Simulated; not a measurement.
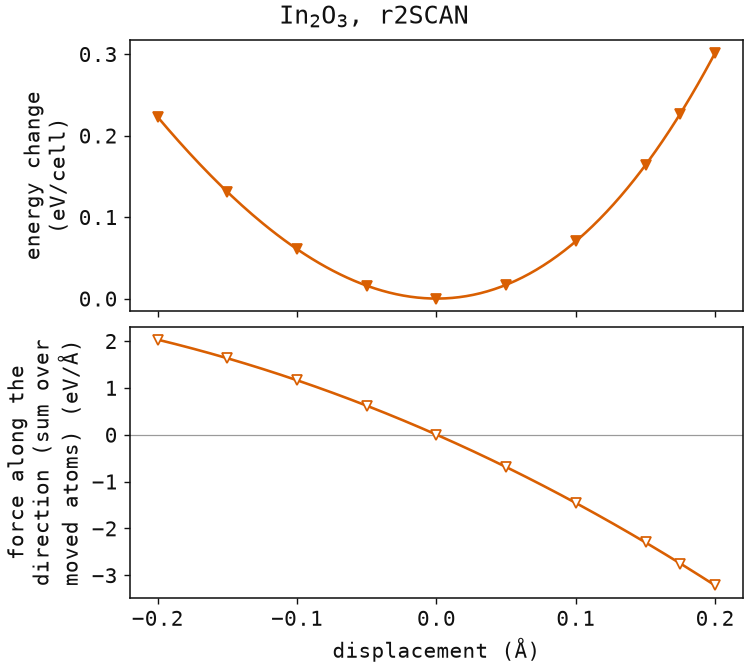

The figure shows the energy change and force along the direction (sum over moved atoms) against displacement for In₂O₃, space group R-3c (No. 167).

The given structure:
```
CELL_PARAMETERS angstrom
2.75394 1.58999 4.85342
-2.75394 1.58999 4.85342
0.00000 -3.17997 4.85342
ATOMIC_POSITIONS crystal
In 0.35707 0.35707 0.35707
In 0.14293 0.14293 0.14293
In 0.64293 0.64293 0.64293
In 0.85707 0.85707 0.85707
O 0.54657 0.95343 0.25000
O 0.25000 0.54657 0.95343
O 0.95343 0.25000 0.54657
O 0.45343 0.04657 0.75000
O 0.75000 0.45343 0.04657
O 0.04657 0.75000 0.45343
```

Computed with an electronic-structure code: one atom of a crystal moved along a line, all else fixed, by plane-wave density functional theory with PAW datasets, free energies less that of the undisturbed cell; scalar-relativistic. Level: r2SCAN, no spin polarisation.

- wave cutoff: 500 eV
- k mesh: 6×6×6
- occupations: Gaussian
- smearing width: 0.05 eV
- k shift: (0, 0, 0) (mesh steps)
- start: relaxed
- moved atom: 1
- direction: (0, 0, −1) (Cartesian unit vector)

Question: Does the undistorted structure sit at the bottom of the curve?

Answer: Yes: the energy rises on both sides of the starting structure, which is therefore a minimum along this path.

Question: Read off the course of the force along the direction (sum over moved atoms).

Answer: It falls from 2.03 eV/Å at displacement −0.200 Å to −3.22 eV/Å at 0.200 Å, and changes sign near 0.000 Å.

Question: What does the calculation give for the harmonic force constant k (E = k x²/2 near the start)?

Answer: 13.1 eV/Å².

Cost: 10 of the runs behind this (r2SCAN single point; inputs of 10 atoms) took 12 to 20 s of wall time each (median 17 s), on 2 threads of Intel Xeon Platinum 8488C (Sapphire Rapids). Launch command: `dft run input.yaml --threads 2 --pin off --max-ram 5120MiB --backend cpu --events-out ev --progress --plain --runs-dir out`. The hosts were shared, so the times are rough. The program was a development build.
